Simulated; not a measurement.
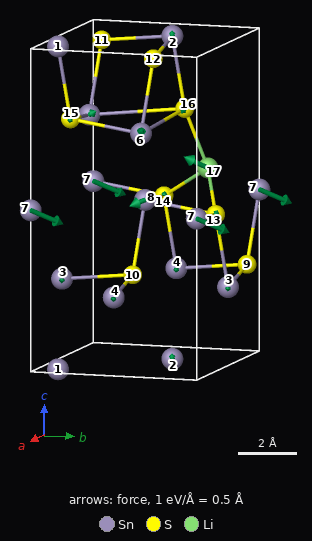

Starting geometry of a defect cell of composition LiSn$_{8}$S$_{8}$ with the computed forces as green arrows. Style: ball-and-stick. Shown: the cell of the calculation (origin shifted), slightly off an axis.

Case: Li interstitial, charge +0, atoms relaxed.

These are results of an electronic-structure code, DFT PBE, scalar-relativistic, plane waves, PAW, not measurements. (plane-wave cutoff 420 eV; k-point mesh 3 × 3 × 2; occupations gaussian; smearing width 0.02 eV; mesh shifted by (0, 0, 0.5); collinear spin; atoms relaxed in a fixed cell; force threshold 0.02 eV/Å; at most 60 steps)

Is this structure relaxed? If not, where do the atoms go?

It isn't relaxed: the largest force vector, on a Sn atom, is 2.83 eV/Å. The final displacements follow the starting forces only in part (cosine between the two patterns 0.54). A Sn atom moves most: 0.81 Å roughly along [1 −1 0]. By element the largest moves are Sn 0.81 Å, Li 0.68 Å, S 0.20 Å. The cell stays as it was. Some distances before and after: S–Sn 3.390 → 2.653 Å, S–Sn 2.684 → 3.383 Å, Li–Sn 2.208 → 2.826 Å, S–Sn 3.473 → 3.254 Å. Bond angles that change, for instance: Sn–S–Li 68.8° → 83.4°, Sn–S–Li 137.1° → 124.3°, S–Li–S 108.7° → 120.7°. Over 9 accepted moves (11 points after the start) the energy falls by 1.103 eV per cell of the calculation. Largest force component: 2.6 eV/Å at the start, 0.015 eV/Å at the end. The line search rejected the trial steps at points 7, 10 of the run, counted from 0. The program noted that the starting moments weren't kept.

Limits of the set-up: the periodic images lie only 6.0 Å apart, so the values are limited by the cell's size.

Timing: a run of the PBE relaxation behind this (17 atoms in its input) took 3.7 min of wall time on 4 threads of Intel Xeon Platinum 8488C (Sapphire Rapids), with a peak memory of 1.5 GiB. Command: `dft run input.yaml --threads 4 --pin off --max-ram 8192MiB --backend cpu --events-out ev --progress --plain --runs-dir out`. The host was shared with other jobs. The program was a development build.
